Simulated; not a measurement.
# Calculations on Ti

### Relaxation

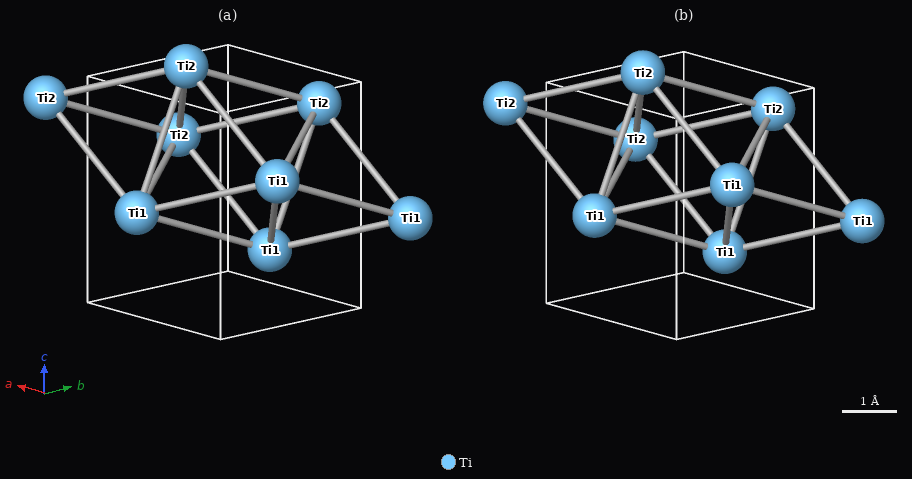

The structure of solid Ti (set up in P6_3/mmc) before (left) and after (right) a relaxation, at one scale.

The picture is a ball-and-stick view of the cell of the calculation, repeated 2 × 2 × 1 with one cell outlined, seen from a free direction.

These are results of an electronic-structure code, DFT PBE+D3(BJ), scalar-relativistic, plane waves, PAW, not measurements. Set-up: plane-wave cutoff 420 eV; k-point mesh 18 × 18 × 10; occupations gaussian; smearing width 0.1 eV; no spin polarisation; cell and atoms relaxed; force threshold 0.005 eV/Å; at most 80 steps.

Question: What changed between the two?

Answer: The atoms keep their places relative to the cell (all moves are under 0.005 Å). Cell: a = b 2.950 → 2.886 Å (−2.2 %), c 4.686 → 4.574 Å (−2.4 %). Volume −6.5 %. Near-neighbour distances that change, for instance: Ti1–Ti2 2.897 → 2.830 Å, Ti1–Ti1 2.950 → 2.886 Å. The space group stays P6_3/mmc (No. 194). The energy falls by 27.7 meV per atom in 3 accepted moves (5 points after the start). All forces vanish by symmetry, so only the cell relaxes. Pressure: −7.28 GPa at the start and 0.02 GPa at the end. The line search rejected the trial step at point 1 of the run, counted from 0. At 1 point the geometry stayed and the basis and grid were re-selected for the new cell (energy shift of 0.2 meV per atom at most each time). The run took 4.9 s on 4 threads of AMD EPYC 9R45 96-Core Processor (Zen 5) (shared host), peak memory 0.49 GiB.

### Relaxation

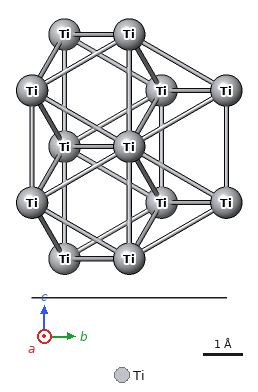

This is the input geometry for a constrained relaxation of a slab of composition Ti (cut from the P6_3/mmc phase). A ball-and-stick model of the cell of the calculation, outlined in the plane, without the vacuum (origin shifted), seen along the a axis.

Case: clean slab, lower half held. The slab is the (1 1 0) face of Ti. 8 atoms are held fixed.

Level of theory: DFT PBE+D3(BJ), scalar-relativistic, plane waves, PAW.

The input:
```yaml
crystal:
  lattice:
    - [9.1481646307, 0.0, 0.0]
    - [0.0, 4.9995039918, 0.0]
    - [0.0, 0.0, 22.772929951]
  atoms:
    - { symbol: Ti, position: [0.375, 0.1666666667, 0.3732501711] }
    - { symbol: Ti, position: [0.875, 0.1666666667, 0.3732501711] }
    - { symbol: Ti, position: [0.125, 0.8333333333, 0.3732501711] }
    - { symbol: Ti, position: [0.625, 0.8333333333, 0.3732501711] }
    - { symbol: Ti, position: [0.375, 0.6666666667, 0.4366250855] }
    - { symbol: Ti, position: [0.875, 0.6666666667, 0.4366250855] }
    - { symbol: Ti, position: [0.125, 0.3333333333, 0.4366250855] }
    - { symbol: Ti, position: [0.625, 0.3333333333, 0.4366250855] }
    - { symbol: Ti, position: [0.375, 0.1666666667, 0.5] }
    - { symbol: Ti, position: [0.875, 0.1666666667, 0.5] }
    - { symbol: Ti, position: [0.125, 0.8333333333, 0.5] }
    - { symbol: Ti, position: [0.625, 0.8333333333, 0.5] }
    - { symbol: Ti, position: [0.375, 0.6666666667, 0.5633749145] }
    - { symbol: Ti, position: [0.875, 0.6666666667, 0.5633749145] }
    - { symbol: Ti, position: [0.125, 0.3333333333, 0.5633749145] }
    - { symbol: Ti, position: [0.625, 0.3333333333, 0.5633749145] }
    - { symbol: Ti, position: [0.375, 0.1666666667, 0.6267498289] }
    - { symbol: Ti, position: [0.875, 0.1666666667, 0.6267498289] }
    - { symbol: Ti, position: [0.125, 0.8333333333, 0.6267498289] }
    - { symbol: Ti, position: [0.625, 0.8333333333, 0.6267498289] }
basis:
  ecutwfc: 420
kpoints:
  mp_grid: { grid: [3, 6, 1] }
hamiltonian:
  xc: pbe
  dispersion: d3bj
scf:
  occupations: { method: gaussian, width: 0.1 }
output:
  forces: true
  eigenvalues: true
relax:
  adjacent_minimum: "off"
  f_tol: 0.03
  max_steps: 70
  constraints: [{ sites: [0, 1, 2, 3, 4, 5, 6, 7] }]
efield:
  axis: 3
  dipole_correction: true
  ramp_width: 0.04
```

Launched with:
```bash
dft run input.yaml --threads 4 --pin off --max-ram 10240MiB --backend cpu --events-out ev --progress --plain --runs-dir out
```

### Predict the outcome.

The largest moves, 0.21 Å, are those of Ti17, Ti18, Ti19 and Ti20. Ti17 goes at 60° to the normal (−c side). The cell doesn't change. Among the contacts that change: Ti17–Ti19 2.830 → 3.058 Å, Ti13–Ti17 2.886 → 2.698 Å, Ti13–Ti17 (another image) 2.886 → 3.037 Å, Ti10–Ti18 2.886 → 2.819 Å. The energy falls by 0.498 eV per cell of the calculation in 3 geometry steps. Largest force component left free by the constraints: 1.1 eV/Å at the start, 0.011 eV/Å at the end. Cost: 59 s on 4 threads of AMD EPYC 9R45 96-Core Processor (Zen 5), with other jobs on the host, peak memory 3.2 GiB.

History of the run:

| step | E − E(0), meV/atom | largest force component, eV/Å |
| --- | --- | --- |
| 0 | 0.00 | 1.0605 |
| 1 | -22.15 | 0.4022 |
| 2 | -24.80 | 0.0595 |
| 3 | -24.90 | 0.0115 |

The end point in the same view:

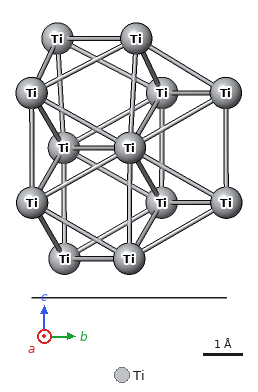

### Scan

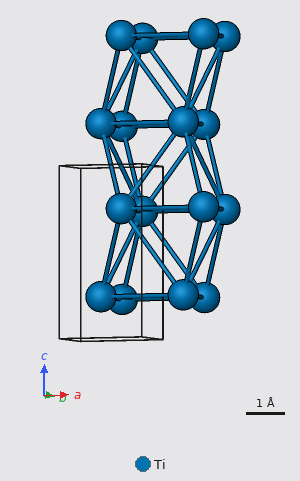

A crystal of Ti (P6_3/mmc): Ti1 (one in each cell of 2 atoms) is moved over the plane of the Cartesian directions [1 1 0] and z, all else fixed. The picture shows the reference cell. A ball-and-stick model of the cell of the calculation, repeated 2 × 2 × 2 with one cell outlined, seen nearly along the normal of the scanned plane.

Method: DFT PBEsol, scalar-relativistic, plane waves, PAW. Set-up: plane-wave cutoff 420 eV; k-point mesh 24 × 24 × 14; occupations gaussian; smearing width 0.15 eV; no spin polarisation. Energies (free energies at the smearing named) are counted from the relaxed crystal.

```
Ti
1.0
     2.90044    0.00000    0.00000
    -1.45022    2.51185    0.00000
     0.00000    0.00000    4.59099
Ti
2
Direct
  0.33333 0.66667 0.25000
  0.66667 0.33333 0.75000
```

**What energies does the calculation give on a grid with rows −0.20, −0.10, 0.00, 0.10, 0.20 and columns −0.20, −0.10, 0.00, 0.10, 0.20 (displacement along [1 1 0] (Å); displacement along z (Å))?**

Rows: displacement along [1 1 0] (Å); columns: displacement along z (Å); values in meV/cell.

```
       −0.20  −0.10  0.00  0.10   0.20
−0.20  112.7   44.9  26.8  44.9  112.7
−0.10   95.8   25.6   6.9  25.6   95.8
 0.00   90.2   19.0   0.0  19.0   90.2
 0.10   95.8   25.4   6.7  25.4   95.8
 0.20  112.3   43.8  25.6  43.8  112.3
```

In pairs of (displacement along [1 1 0] (Å); displacement along z (Å)): the lowest computed point lies at (0.00, 0.00) (0.0 meV/cell), the highest at (−0.20, −0.20), (−0.20, 0.20) (112.7 meV/cell).  Over the ranges scanned the energy rises more along the second axis, the displacement along z.

As a map, interpolated between the computed points (dots):

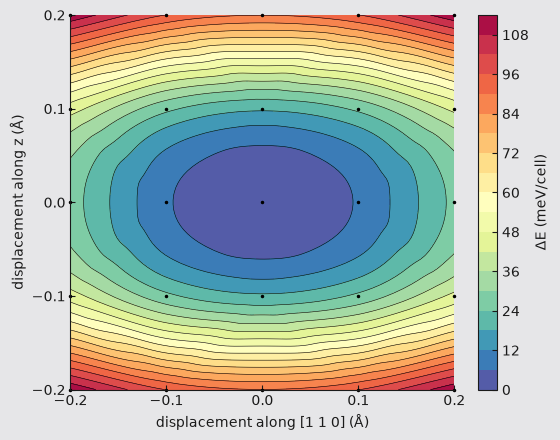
